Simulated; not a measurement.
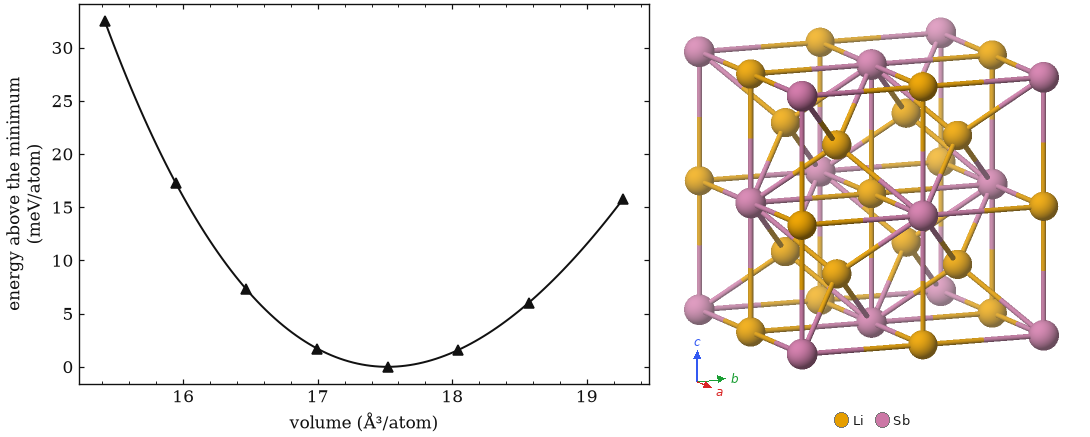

Caption: Energy above the minimum against volume for Li₃Sb, space group Fm-3m (No. 225). The conventional cell is drawn beside the plot.

A third-order Birch–Murnaghan fit gives V0 = 17.52 Å³/atom, B0 = 33.7 GPa and B′ = 3.8. The energy above the minimum is 32.5 meV/atom at volume 15.417 Å³/atom and 15.8 meV/atom at 19.272 Å³/atom; the lowest computed point is at volume 17.520 Å³/atom (0.0 meV/atom).

Computed with an electronic-structure code: third-order Birch-Murnaghan fit to density functional energies at scaled volumes of the given relaxed cell, shape and atoms relaxed at each volume (as far as symmetry leaves them free); energies count from the fitted minimum; plane waves with PAW datasets, Γ-centred k mesh. Level: r2SCAN, no spin polarisation.

```json
{"setting": "wave cutoff", "value": "500 eV"}
{"setting": "k mesh", "value": "8×8×8"}
{"setting": "occupations", "value": "Gaussian"}
{"setting": "smearing width", "value": "0.02 eV"}
```

Cell as given: a = 4.628 Å, b = 4.628 Å, c = 4.628 Å, α = 60.00°, β = 60.00°, γ = 60.00°; 4 atoms.

Wall times with 4 atoms in the input, where recorded: r2SCAN single point (7 runs), 4.5 to 6 s each; r2SCAN cell relaxation, 22 s. They ran on one thread of Arm Neoverse V2. Each time covers all that its run computed. The hosts were shared, and the program was a development build.
